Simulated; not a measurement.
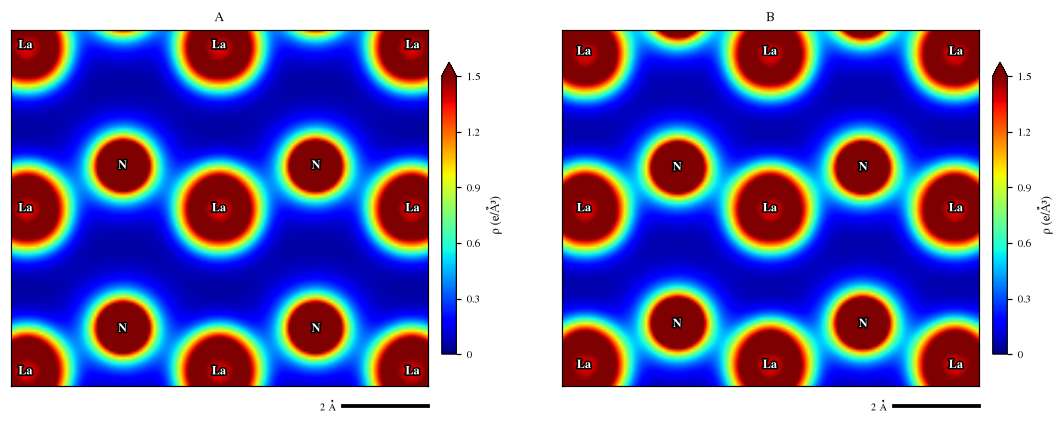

LaN. The valence electron density of two cells that differ in size, on the (100) plane of each (indices in the axes of the calculation cell), at one length scale and on one colour scale; one has 17.5 and the other 19.8 Å³ an atom.

These are results of Kohn-Sham DFT of a periodic cell, PBE, built-in PAW, not measurements.

In a PAW calculation such maps are meaningful between the atoms, not at the nuclei.

The larger cell:

```
La N
1.0
     4.54593    0.00000    0.00000
     0.00000    4.54593    0.00000
     0.00000    0.00000    3.82978
La N
2 2
Direct
  0.00000 0.50000 0.73851
  0.50000 0.00000 0.26149
  0.00000 0.00000 0.00000
  0.50000 0.50000 0.00000
```

The smaller cell: a = 4.367 Å, b = 4.367 Å, c = 3.679 Å, α = 90.00°, β = 90.00°, γ = 90.00°.

Which is the denser cell? Describe the effect of the change.

Answer. Panel B is the smaller cell, by 11 % in volume. From the larger cell to the smaller, La–N goes from 2.48 to 2.39 Å, and the density at its midpoint from 0.44 to 0.53 e/Å³; the pressure goes from −6 to 8 GPa; the Kohn–Sham gap goes from 1.5 eV to 1.7 eV.

Run times: of two timed runs behind this (PBE single point; inputs of 4 atoms), the shorter took 3 s of wall time and the longer 3.2 s, on 2 threads of Intel Xeon at 2.7 GHz. Launch command: `dft run input.yaml --threads 2 --pin off --max-ram 5120MiB --backend cpu --events-out ev --progress --plain --runs-dir out`. The hosts were shared, and the program was a development build.
